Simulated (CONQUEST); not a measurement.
**Energy of RbFeF$_{3}$ along an even scaling of the cell**

System: RbFeF$_{3}$ (5 atoms in the cell).
Method: Kohn-Sham DFT of a periodic cell, PBE, PseudoDojo NC PBE, spin-polarised (CONQUEST 1.3).

The 7 runs differ only in the geometry, by an even scaling of the cell at fixed fractional positions. The structure derives from a Materials Project entry.

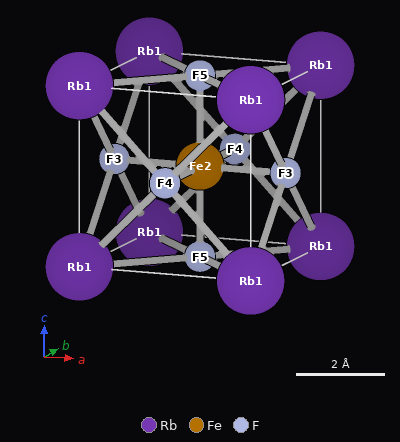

Figure 1. The structure of run 4 (ball-and-stick view of the cell of the calculation, seen slightly off an axis; atoms are numbered from 1 in the order of the input).

**Input of run 4**
```
IO.Title RbFeF3
IO.Coordinates coords.dat
IO.FractionalAtomicCoords T
IO.Iprint 2
IO.Iprint_init 1
General.NumberOfSpecies 3
General.PseudopotentialType hamann
AtomMove.TypeOfRun static
AtomMove.FullStress T
Grid.PointsAlongX 48
Grid.PointsAlongY 48
Grid.PointsAlongZ 48
DM.SolutionMethod diagon
Diag.MPMesh T
Diag.GammaCentred T
Diag.MPMeshX 4
Diag.MPMeshY 4
Diag.MPMeshZ 4
Diag.kT 0.00183747
minE.SCTolerance 1e-6
SC.MaxIters 100
IO.AtomChargeOutput T
Spin.SpinPolarised T
Spin.FixSpin F
SC.LinearMixingFactor 0.3
SC.MaxPulay 8
%block ChemicalSpeciesLabel
1 85.470 Rb
2 55.850 Fe
3 19.000 F
%endblock
%block Rb
Atom.SpinNeUp 4.5000
Atom.SpinNeDn 4.5000
%endblock
%block Fe
Atom.SpinNeUp 9.5000
Atom.SpinNeDn 6.5000
%endblock
%block F
Atom.SpinNeUp 3.5000
Atom.SpinNeDn 3.5000
%endblock
```

Command:
```bash
OMP_NUM_THREADS=1 Conquest
```

Lattice vectors (Å) and fractional positions of run 4:
```
   4.220695    0.000000    0.000000
   0.000000    4.220695    0.000000
   0.000000    0.000000    4.220695
Rb  0.000000  0.000000  0.000000
Fe  0.500000  0.500000  0.500000
F   0.000000  0.500000  0.500000
F   0.500000  0.000000  0.500000
F   0.500000  0.500000  0.000000
```

Run 5 has the same physical settings and fractional positions; its lattice vectors (Å) are:
```
   4.248647    0.000000    0.000000
   0.000000    4.248647    0.000000
   0.000000    0.000000    4.248647
```

**Results, with one run withheld**

| run | volume per atom (Å³) | free energy per atom, from the lowest run given (meV) | pressure (GPa) |
| --- | --- | --- | --- |
| 1 | 14.135 | 12.02 | 4.48 |
| 2 | 14.436 | 5.31 | 2.89 |
| 3 | 14.737 | 1.27 | 1.43 |
| 4 | 15.038 | 0.00 | −0.07 |
| 5 | 15.338 | ? | ? |
| 6 | 15.639 | 5.44 | −2.61 |
| 7 | 15.940 | 11.43 | −3.68 |

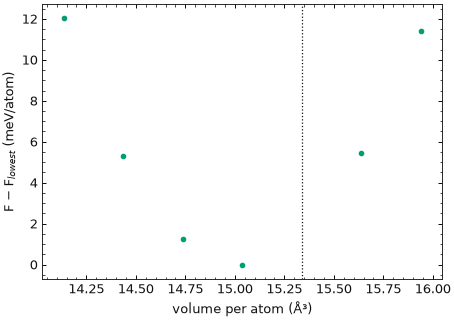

Figure 2. Free energy per atom of the runs given; the dotted line marks run 5.

Estimate the energy of run 5 from the others.

A cubic polynomial in V^(−2/3) (the Birch–Murnaghan form), fitted to the 6 runs given, misses them by at most 0.10 meV per atom. With x = V^(−2/3) − 0.16467 Å⁻², it reads F = 0.14092 + 224.83 x + 2.6791e+05 x² − 1.6951e+06 x³ (meV per atom). At run 5 it gives 1.50 meV per atom, and the run itself gives 1.54. The slope of the fit gives a pressure −dF/dV of −1.41 GPa there, and the run prints −1.53 GPa. The two needn't agree exactly: the fit is approximate, and the printed stress is taken on a finite basis. The fit has its minimum at 15.022 Å³ per atom, where V d²F/dV² gives 69.1 GPa: the bulk modulus at this level, since symmetry fixes the shape and the positions.

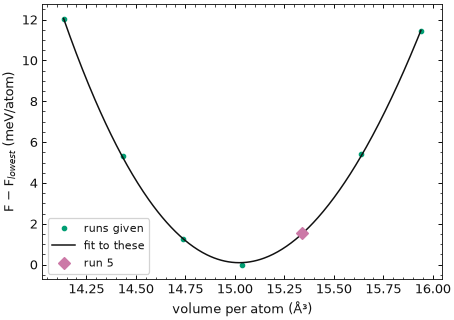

Figure 3. The fit and the withheld run.

**Some lines of the output (run 5)**
```
[...]
          DFT Total Energy                 :      -226.517036968434297 Ha
          Free Energy (E-TS)               :      -226.518595073902475 Ha
          DFT Total Energy                 :      -226.517030714881002 Ha
          Free Energy (E-TS)               :      -226.518591185650195 Ha
          DFT Total Energy                 :      -226.517042332999665 Ha
          Free Energy (E-TS)               :      -226.518591095310342 Ha
          DFT Total Energy                 :      -226.517042619686379 Ha
          Free Energy (E-TS)               :      -226.518591051019882 Ha
          DFT Total Energy                 :      -226.517042556565571 Ha
          Free Energy (E-TS)               :      -226.518590970925544 Ha
          DFT Total Energy                 :      -226.517042549057635 Ha
      | Free Energy as E-TS      =      -226.518590970925544 Ha
      |* DFT total energy        =      -226.517042549057635 Ha
    force: Average pressure:     -1.53061283 GPa
```

Notes: With a small basis of atomic orbitals these values can differ much from converged plane-wave results.

Time and hardware: 7 timed runs behind this (PBE equation of state) took 2.1 to 2.6 min of wall time each (median 2.3 min), on one thread of AMD EPYC 9R45 (Zen 5). The hosts were shared with other jobs, which can slow a run.
